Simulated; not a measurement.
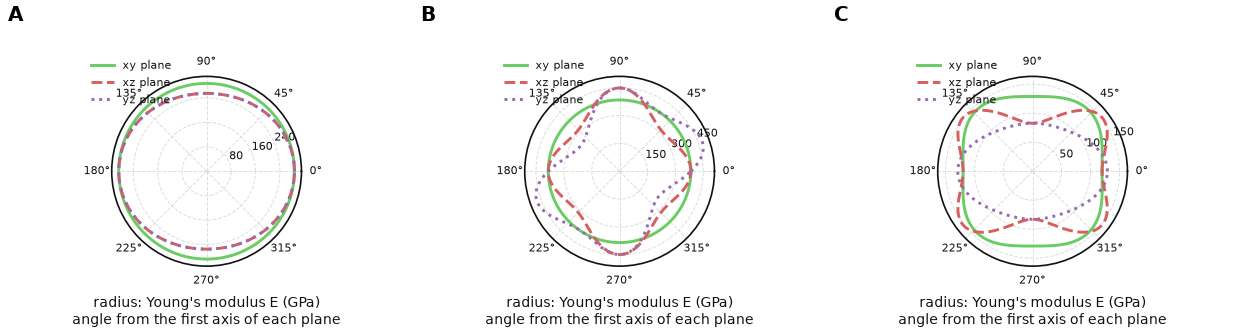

Each panel shows the Young's modulus as a function of direction in the xy, xz and yz planes for one of these solids: Cu₃Sn, Pmmn (No. 59), 13.8 Å³/atom, ions relaxed; Ta₂C, P-3m1 (No. 164), 13.6 Å³/atom, ions relaxed; Ti₂AlC, P6_3/mmc (No. 194), 13.6 Å³/atom, ions relaxed.

Calculation: elastic stress-strain coefficients at zero temperature from small strains of the given cell, Voigt order xx yy zz yz xz xy, Cartesian axes of the cell vectors; plane waves with PAW datasets, Γ-centred k mesh. Level: PBEsol, no spin polarisation.

### Match the panels to the solids.

A is Ti₂AlC (E along x, y, z: 288, 288, 255 GPa); B is Ta₂C (E along x, y, z: 384, 384, 449 GPa); C is Cu₃Sn (E along x, y, z: 120, 129, 82.8 GPa).

For Cu₃Sn, limits of the calculation: metal sensitive to the k mesh.

For Ta₂C, limits of the calculation: metal sensitive to the k mesh.

For Ti₂AlC, limits of the calculation: metal sensitive to the k mesh.

Cost: 3 timed runs behind this (PBEsol elastic-constant; inputs of 3 to 8 atoms) needed 3.5 to 24 min of wall time each, on 1 to 4 threads of various AMD EPYC and Intel Xeon processors. The hosts were shared, so the times are rough. The program was a development build.
